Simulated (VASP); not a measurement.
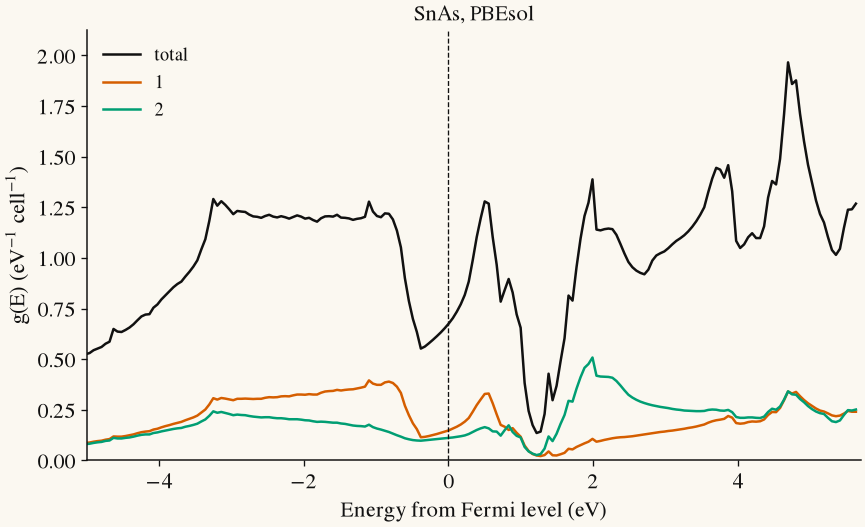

Density of states. Energies are counted from the Fermi level. The partial curves are projected inside the PAW spheres; the rest of the total lies in parts that aren't drawn and between the spheres.

Structure: rocksalt SnAs, space group Fm-3m, 2 atoms in the primitive cell; cubic a = 5.744 Å.

Computed with VASP 6.6.1: PBEsol, VASP PAW PBE potentials, release 64 (Sn_d, As), no spin polarisation, no spin-orbit coupling, 12×12×12 k mesh in the self-consistent step, 520 eV cutoff, Gaussian smearing of 1 eV.

Q: The numbered curves are projections. Which is which? The candidates: As p, Sn p.

A: 1 is As p; 2 is Sn p.

Q: What is the density of states at the Fermi level?

A: It is a metal. The density of states at the Fermi level is about 0.69 per eV and cell (mean within 0.25 eV), or 0.34 per atom.

The density of states was taken on a 18×18×18 mesh with the tetrahedron method. The PAW data sets were made with another functional. Spin-orbit coupling is left out, which matters for Sn and As. The cell was derived from a database entry in an earlier step, so it needn't be the measured one.

Run time: the VASP run behind this (2 atoms in its input) took 2 min (wall time) on one MPI rank of Intel Xeon Platinum 8488C (Sapphire Rapids). Command: `mpirun -np 1 vasp_std > vasp.out`. The host was shared, so the time is rough.
